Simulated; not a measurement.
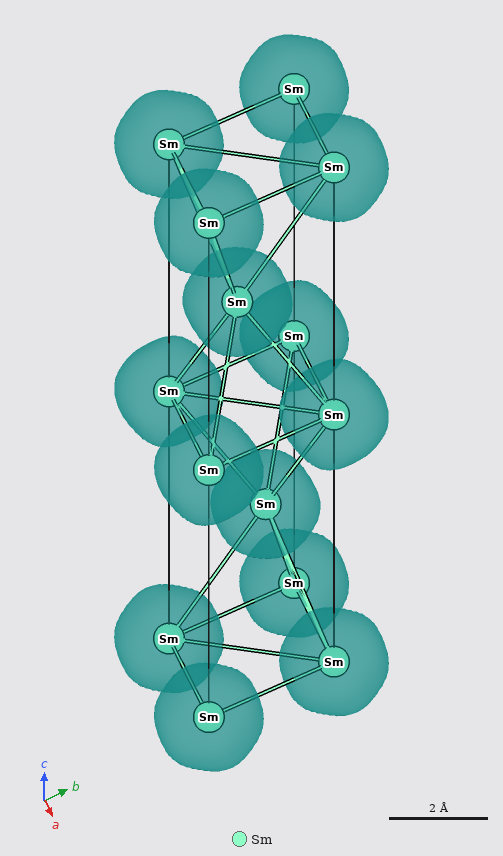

Sm. Isosurfaces of the spin density (up minus down) at +0.08 (teal) and −0.08 e/Å³ (pink), seen at an oblique angle. Sticks mark near contacts.

Space group P6₃/mmc; a cell that goes back to a database of computed crystals (as listed there, or changed since), not necessarily the ambient phase; the SCF solution may not be the lowest one; no Hubbard U on the f states and no spin–orbit coupling; spin-polarised.

These are results of Kohn-Sham DFT of a periodic cell, PBEsol with D3(BJ)-ATM, built-in PAW, not measurements.

Core electrons are frozen (PAW), and the valence fields are smoothed inside the atomic spheres.

**Describe the spin distribution.**

The largest spin moments sit on Sm: +6.1 μB (×4) in one cell of 4 atoms: parallel moments (a ferromagnetic arrangement) in this solution. The cell of the calculation (4 atoms) carries 25.8 μB of net spin moment. Only one sign reaches the isovalue.

The run behind this (4 atoms in its input) took 2 min of wall time on 2 threads of Arm Neoverse V1, with a peak memory of 0.59 GiB. The host was shared with other jobs. The program was a development build.
